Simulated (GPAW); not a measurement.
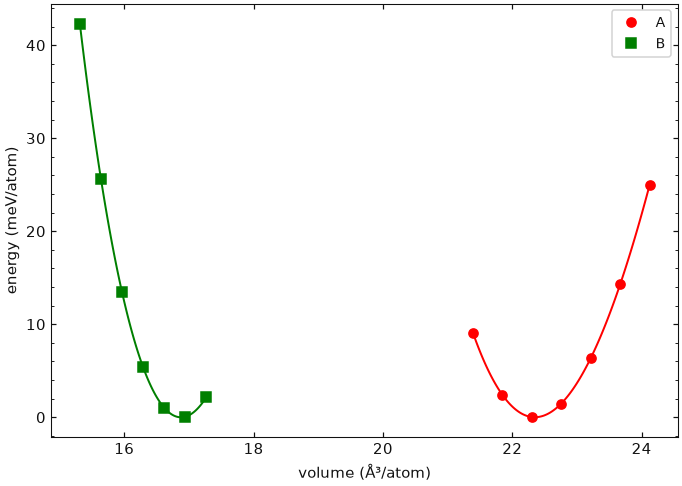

The figure compares two calculations of the energy against volume, each curve from its own zero. The first is for ZnSe, space group F-43m (No. 216).

The cell holds 2 atoms.

Calculation (GPAW 26.7.0): PAW DFT in plane waves, on a grid or in atomic orbitals, no spin polarisation; energies at scaled volumes of the given cell, shape and fractions fixed, counted from the fit's minimum, third-order Birch-Murnaghan fit. Level: PBEsol.

- k mesh: 8×8×8
- occupations: Fermi–Dirac
- smearing width: 0.05 eV
- potentials: PAW data sets made by gpaw setup for the functional
- wave cutoff: 600 eV
- program settings: basis pw

In the second, Zn is replaced by Be on all its sites, which gives BeSe in the same structure. The second calculation uses wave cutoff 800 eV and k mesh 9×9×9.

Which of A and B is the second calculation, and what did the change do?

Answer. B. The equilibrium volume falls from 22.35 to 16.88 Å³/atom (−24 %) and the bulk modulus rises from 65.4 to 79.8 GPa (+22 %).

V0 and the bulk modulus come from third-order Birch–Murnaghan fits.

Of two timed runs behind this (PBEsol equation of state; inputs of 2 atoms), the shorter took 88 s of wall time and the longer 93 s, on one thread of Arm Neoverse V1 or Arm Neoverse V2. The hosts were shared with other jobs, which can slow a run.
